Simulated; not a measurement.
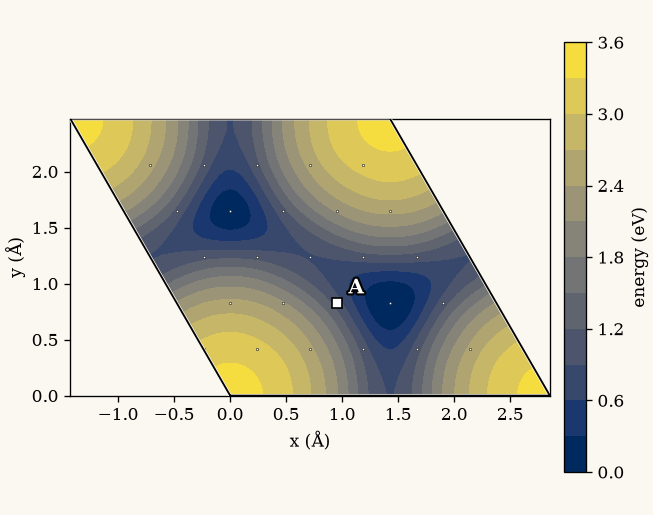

C on an Al(001) slab cut from the P6_3/mmc phase, its upper half relaxed before the scan (36 atoms of substrate and one adsorbate in a 2 × 2 cell). 
- C is moved over the surface cell; relaxed at each place: the height of the adsorbate's atoms; substrate rigid; the origin of the map has the adsorbate above Al33.
- Places are given modulo a cell vector. The map is drawn in real space over the plane of the surface.
- The grid has 6 × 6 points; 10 points were computed and 26 follow by symmetry.
- Places are given in fractions of the 1 × 1 surface cell.
- Energies: eV, counted from the lowest grid point.
- All numbers below come from DFT PBE, scalar-relativistic, plane waves, PAW. Settings: cutoff 420 eV, k-mesh 6×6×1, gaussian smearing 0.1 eV, no spin polarisation.

In the figure: filled contours, dots at the grid points, the outline of one cell of the plane, the point A. Between grid points the surface is interpolated.

**Is A at rest? If not, where is it pushed?**

A, at (3/6, 2/6) of the cell vectors, is not a stationary point. The computed force is 3.7 eV/Å in the plane, pointing up and right in the picture (components 2.9 and 2.2 eV/Å).

PAW datasets: the set soft_1.

Run time: the run behind this (37 atoms in its input) needed 25 min of wall time on 4 threads of Arm Neoverse V1. Command: `dft run input.yaml --threads 4 --pin off --max-ram 12288MiB --backend cpu --events-out ev --progress --plain --runs-dir out`. The host was shared, and the program was a development build.
